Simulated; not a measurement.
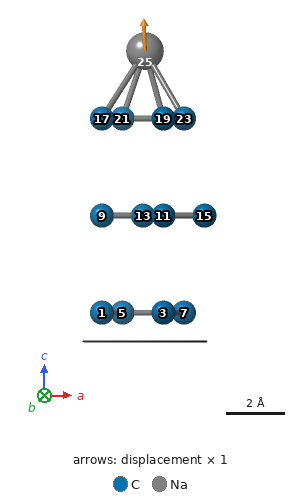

This is a constrained relaxation of a slab of composition NaC24 (cut from the P6_3/mmc phase). The starting structure is drawn; orange arrows show the displacements, at their true length.

A ball-and-stick model of the cell of the calculation, outlined in the plane, without the vacuum (origin shifted), seen along the b axis.

Case: Na put near a bridge C-C site. The slab is the (0 0 1) face of C with Na on it. 8 atoms are held fixed.

All numbers below come from DFT PBE+D3(BJ), scalar-relativistic, plane waves, PAW. Set-up: plane-wave cutoff 420 eV; k-point mesh 6 × 6 × 1; occupations gaussian; smearing width 0.1 eV; no spin polarisation; dipole correction; atoms relaxed in a fixed cell; force threshold 0.02 eV/Å; at most 70 steps.

> Which element moves most?

Sodium: up to 1.15 Å, against 0.03 Å for carbon.

> What did the optimiser do to the structure, and how much energy did it gain?

The atom that moves furthest is the Na atom (1.15 Å along the normal (+c)). By element the largest moves are Na 1.15 Å, C 0.03 Å. The cell stays as it was. Some distances before and after: C–Na 2.427 → 3.579 Å, C–Na 2.467 → 3.587 Å, C–Na 2.971 → 3.974 Å, C–Na 3.037 → 3.991 Å. After 7 geometry steps the energy has fallen by 0.525 eV per cell of the calculation. The largest force component goes from 1 to 0.0087 eV/Å. Cost: 4.6 min on 4 threads of Arm Neoverse V2, on a shared host, peak memory 1.5 GiB.

Limits of the set-up: the periodic images lie only 4.9 Å apart, so the values are limited by the cell's size.
